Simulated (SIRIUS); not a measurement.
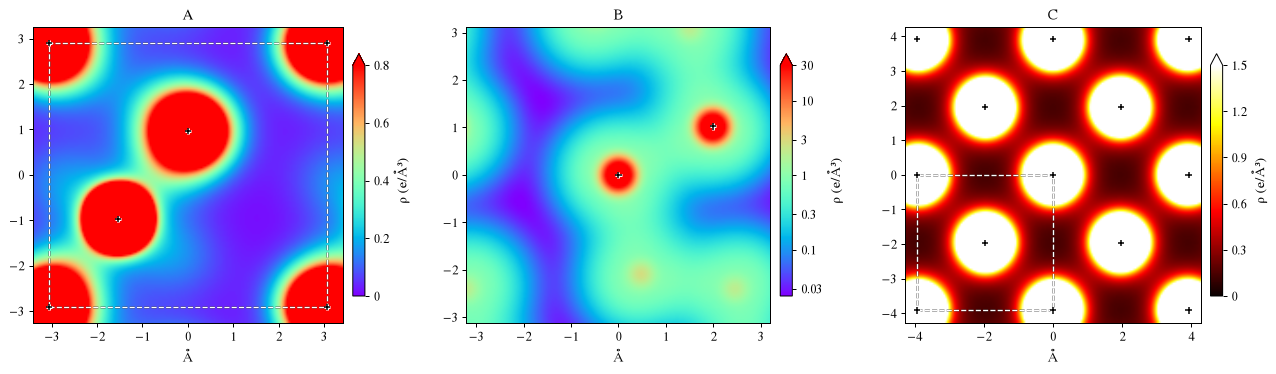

The total electron density of 3 systems, each on a plane through atoms (crosses mark nuclei in the plane).

All numbers below come from Kohn-Sham DFT of a periodic cell, PBE, all-electron FP-LAPW (SIRIUS).

System 1: Pt, the (100) plane of the conventional cell. Space group Fm-3m.

```cif
data_structure
_symmetry_space_group_name_H-M 'P 1'
_symmetry_Int_Tables_number 1
_cell_length_a 3.9218
_cell_length_b 3.9218
_cell_length_c 3.9218
_cell_angle_alpha 90.000
_cell_angle_beta 90.000
_cell_angle_gamma 90.000
_cell_volume 60.32
loop_
_atom_site_label
_atom_site_type_symbol
_atom_site_fract_x
_atom_site_fract_y
_atom_site_fract_z
_atom_site_occupancy
Pt1 Pt 0.00000 0.00000 0.00000 1
Pt2 Pt 0.50000 0.50000 0.00000 1
Pt3 Pt 0.50000 0.00000 0.50000 1
Pt4 Pt 0.00000 0.50000 0.50000 1
```

System 2: VSe2, the (110) plane of the conventional cell. Space group P-3m1; not relaxed (largest force 0.3 eV/Å); spin-polarised.

```
Se V
1.0
     3.35500    0.00000    0.00000
    -1.67750    2.90552    0.00000
     0.00000    0.00000    6.13400
Se V
2 1
Direct
  0.66667 0.33333 0.75000
  0.33333 0.66667 0.25000
  0.00000 0.00000 0.00000
```

System 3: P, the (11̄0) plane of the conventional cell. Space group P1; a cell that goes back to a database of computed crystals (as listed there, or changed since), not necessarily the ambient phase; not relaxed (largest force 0.5 eV/Å).

Which map belongs to which system?

Answer. Panel A is system 2, VSe2: the plane holds Se and V. V–Se (2.47 Å): the density is about 0.47 e/Å³ at the midpoint. Panel B is system 3, P: the plane holds P. P–P (2.25 Å): ρ is about 0.74 e/Å³ halfway. Panel C is system 1, Pt: the plane holds Pt. Pt–Pt (2.77 Å): ρ is about 0.38 e/Å³ halfway.

Run times: 3 timed runs behind this (PBE single point) needed 37 s to 5.9 min of wall time each, on 1 to 2 threads of Arm Neoverse V1 or Arm Neoverse V2. The hosts were shared with other jobs, which can slow a run.
